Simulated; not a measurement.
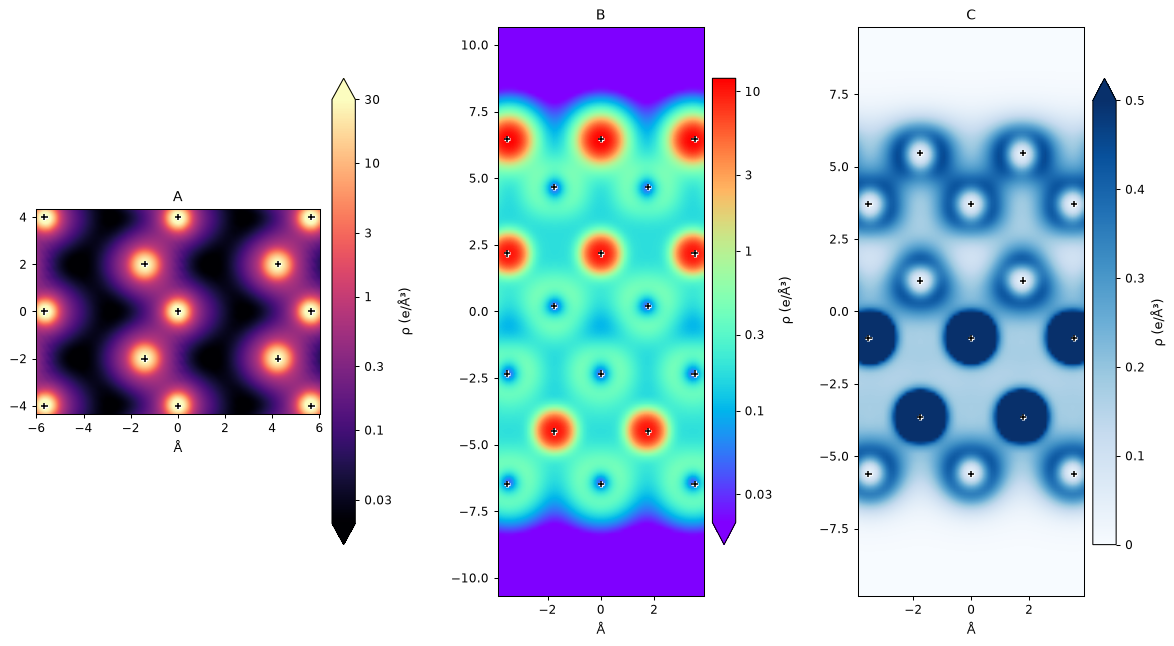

The valence pseudo-density of 3 systems, each on a plane through atoms (crosses mark nuclei in the plane).

Level of theory: DFT PBEsol, scalar-relativistic, plane waves, PAW.

System 1: GaAs, the (011) plane of the conventional cell. Space group F-43m.

```cif
data_structure
_symmetry_space_group_name_H-M 'P 1'
_symmetry_Int_Tables_number 1
_cell_length_a 5.6583
_cell_length_b 5.6583
_cell_length_c 5.6583
_cell_angle_alpha 90.000
_cell_angle_beta 90.000
_cell_angle_gamma 90.000
_cell_volume 181.16
loop_
_atom_site_label
_atom_site_type_symbol
_atom_site_fract_x
_atom_site_fract_y
_atom_site_fract_z
_atom_site_occupancy
Ga1 Ga 0.50000 0.50000 0.00000 1
Ga2 Ga 0.00000 0.50000 0.50000 1
Ga3 Ga 0.00000 0.00000 0.00000 1
Ga4 Ga 0.50000 0.00000 0.50000 1
As1 As 0.75000 0.75000 0.25000 1
As2 As 0.25000 0.75000 0.75000 1
As3 As 0.25000 0.25000 0.25000 1
As4 As 0.75000 0.25000 0.75000 1
```

System 2: Ti4Si8Pt (slab), the (010) plane of the calculation cell, a cut from vacuum to vacuum. Relaxed with some atoms held in place (force components of up to 0.9 eV/Å remain on those); computed without spin polarisation.

System 3: TiSi2 (slab), the (100) plane of the calculation cell, a cut from vacuum to vacuum. Relaxed with some atoms held in place (force components of up to 0.9 eV/Å remain on those); computed without spin polarisation.

```xyz
12
Lattice="3.5170 0.0000 0.0000 0.0000 3.5556 0.0000 0.0000 0.0000 28.3829" Properties=species:S:1:pos:R:3 pbc="T T T"
Si    0.0000    0.8889    8.5001
Si    1.7585    2.6667    8.5075
Ti    1.7585    0.8889   10.4727
Si    0.0000    2.6667   11.0401
Si    0.0000    0.8889   12.6415
Ti    1.7585    2.6667   13.2088
Si    1.7585    0.8889   15.1874
Si    0.0000    2.6667   15.2019
Ti    0.0000    0.8889   17.1541
Si    1.7585    2.6667   17.8287
Si    1.7585    0.8889   19.5947
Ti    0.0000    2.6667   19.7423
```

### Match each panel to its system.

Panel A is system 1, GaAs: the plane holds Ga and As. Ga–As (2.45 Å): ρ is about 0.49 e/Å³ halfway. Panel B is system 2, Ti4Si8Pt: the plane holds Si, Ti and Pt. Panel C is system 3, TiSi2: the plane holds Si and Ti. Si–Si (2.51 Å): ρ at the midpoint is about 0.39 e/Å³.

Wall time of the runs: PBEsol cell relaxation (2 atoms), 1.8 s on 4 threads; PBEsol relaxation (2 runs, 12 to 13 atoms), 4.1 to 6.4 min each on one thread. They ran on various AMD EPYC and Intel Xeon processors. Launch command of the longest: `dft run input.yaml --threads 1 --pin off --max-ram 2560MiB --backend cpu --events-out ev --progress --plain --runs-dir out`. Each time covers all that its run computed. The hosts were shared with other jobs. The program was a development build.
